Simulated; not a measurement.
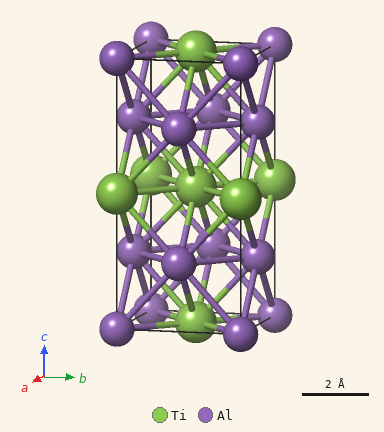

Crystal structure, ball-and-stick style, seen slightly off an axis. Atoms at the boundary of the conventional unit cell (the box) are drawn once for each face, edge or corner they touch. Cell: a = 3.90 Å, b = 3.90 Å, c = 8.32 Å, α = 90.00°, β = 90.00°, γ = 90.00°.

The initial geometry was a structure listed in the Materials Project. Earlier steps of the study, as a rule a relaxation of our own, may have changed the cell and positions, so they can lie some per cent off the listed ones. It went into a calculation with the program.

### What structure is drawn here?

The formula is Ti3Al5. It is primitive tetragonal, space group P4/mmm (No. 123). One cell contains 3 Ti, 5 Al, 8 atoms in all. Ti takes three kinds of site: 1b with eight Al and four Ti in a cuboctahedral arrangement (about 2.8 Å to Al, 2.8 Å to Ti); 1c with twelve Al in a cuboctahedral arrangement at about 2.8 to 2.9 Å; 1d with eight Al and four Ti in a cuboctahedral arrangement (about 2.8 Å to Al, 2.8 Å to Ti). Al takes two kinds of site: 4i with six Ti and six Al in a cuboctahedral arrangement (about 2.8 Å to Ti, 2.8 to 2.9 Å to Al); 1a with eight Al and four Ti in a cuboctahedral arrangement (about 2.9 Å to Al, 2.8 Å to Ti). The bonds build a three-dimensional framework.

All computed values are from DFT r2SCAN, scalar-relativistic, plane waves, PAW. Settings: a cutoff energy of 500 eV, a 10×10×4 sampling of the Brillouin zone, Gaussian smearing of 0.1 eV, no spin polarisation.

### What is the band gap, if any?

A metal: bands cross the Fermi level.

### How are the electrons shared out in a Bader analysis?

Ti +0.72 to +0.89 e; Al -0.52 to -0.31 e.

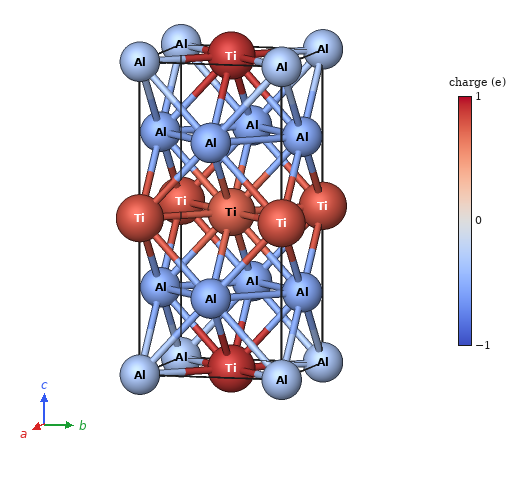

The atoms coloured by those charges. The run's cell of 8 atoms is drawn.

### Does the calculation find this structure at rest?

Yes. All forces vanish to within 0.01 eV/Å. The pressure is 0.0 GPa, close to zero.

Cost: the r2SCAN single point behind this (8 atoms in its input) took 3.3 min on 2 threads of Intel Xeon at 2.5 GHz (Skylake/Cascade Lake), with a peak memory of 1 GiB. The command was `dft run input.yaml --threads 2 --pin off --max-ram 5120MiB --backend cpu --events-out ev --progress --plain --runs-dir out`. The host was shared, so the time is rough. The program was a development build.
